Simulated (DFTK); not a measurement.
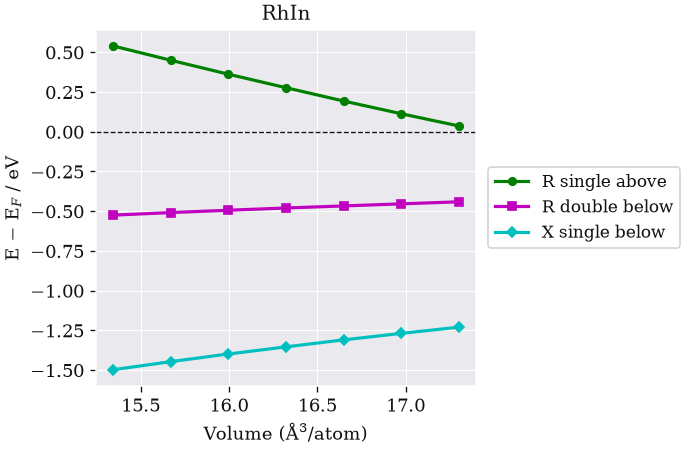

Levels at named k points against volume, from the Fermi level of each run. Each is named by its point, its degeneracy (spin aside) and its side of the Fermi level at the middle volume, where it is the nearest level on that side.

System: CsCl-type RhIn, space group Pm-3m, 2 atoms in the cell. The cell is scaled at fixed shape and fractional positions; at the middle volume, cubic a = 3.196 Å. Computed with DFTK 0.8.2: PBE, dojo.nc.sr.pbe.v0_4_1.standard.upf (PBE), no spin polarisation, no spin-orbit coupling, 8×8×8 k mesh, 1197 eV cutoff, Fermi-Dirac smearing of 0.05 eV.

How does each level move against the Fermi level from 15.34 Å³/atom to 17.30 Å³/atom?

R single above goes from +0.54 to +0.04 eV, R double below goes from −0.53 to −0.44 eV and X single below goes from −1.50 to −1.23 eV.

| volume | R single above (eV) | R double below (eV) | X single below (eV) |
| --- | --- | --- | --- |
| 15.34 Å³/atom | 0.54 | −0.53 | −1.50 |
| 15.67 Å³/atom | 0.45 | −0.51 | −1.45 |
| 16.00 Å³/atom | 0.36 | −0.49 | −1.40 |
| 16.32 Å³/atom | 0.28 | −0.48 | −1.35 |
| 16.65 Å³/atom | 0.19 | −0.47 | −1.31 |
| 16.98 Å³/atom | 0.11 | −0.45 | −1.27 |
| 17.30 Å³/atom | 0.04 | −0.44 | −1.23 |

Spin-orbit coupling is left out, which matters for In. The Fermi level is that of this mesh and smearing. The pressure runs from 20 to −3 GPa along the series.

Run times: 7 timed runs behind this (PBE single point; inputs of 2 atoms) took 3.2 to 4 min of wall time each (median 3.3 min), on one thread of AMD EPYC 7571. Launch command: `julia --threads=1 run.jl`. The hosts were shared, so the times are rough.
